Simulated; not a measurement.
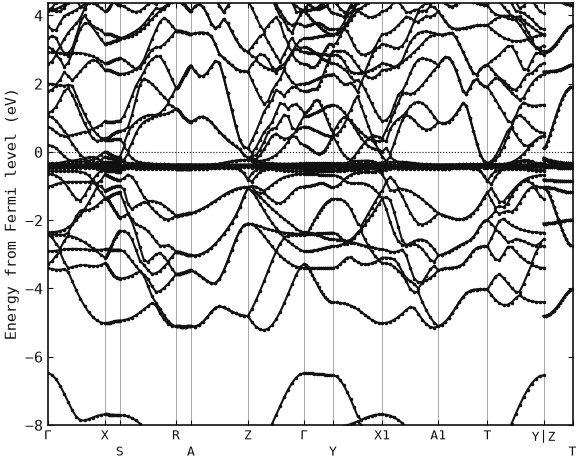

Band structure. Energies are counted from the Fermi level.

System: YbSb₂, space group Cmcm (No. 63), 6 atoms in the primitive cell.

Space group Cmcm (No. 63). a = 4.596 Å, b = 16.877 Å, c = 4.343 Å, α = 90.00°, β = 90.00°, γ = 90.00°
```csv
atom,site,symmetry,x,y,z
Yb,4c,m2m,0.5000,0.3978,0.2500
Sb,4c,m2m,0.0000,0.2567,0.2500
Sb,4c,m2m,0.5000,0.0617,0.2500
```

Computed with an electronic-structure code: PBEsol, built-in PAW, collinear spin, ferromagnetic start that ends with little or no moment, no spin-orbit coupling, 6×6×6 k mesh, 420 eV cutoff, Fermi-Dirac smearing of 0.05 eV.

### Does this material conduct, going by its bands?

A metal: bands cross the Fermi level along this path.

### Are there flat bands near the Fermi level?

11 bands within 1.5 eV of the Fermi level are narrower than 0.3 eV along the path; they lie between −0.5 and −0.2 eV and signal localised states.

### Which levels at R lie nearest to the Fermi level?

At R the nearest levels lie 0.37 eV below and 1.26 eV above the Fermi level.

Spin-orbit coupling is left out, which matters for Yb and Sb. The PAW data sets were made with another functional. Semilocal functionals put the filled 4f levels of Yb too high. The cell is at −4 GPa in this functional. The cell is a database's computed one. Bands are joined in order of energy, so crossings between the computed points show as kinks or gaps. In reduced coordinates of the cell that was run, X is (0.269, 0.269, 0), S is (0, 0.5, 0), R is (0, 0.5, 0.5), A is (0.269, 0.269, 0.5), Z is (0, 0, 0.5), Y is (−0.5, 0.5, 0), X1 is (−0.269, 0.731, 0), A1 is (−0.269, 0.731, 0.5) and T is (−0.5, 0.5, 0.5).
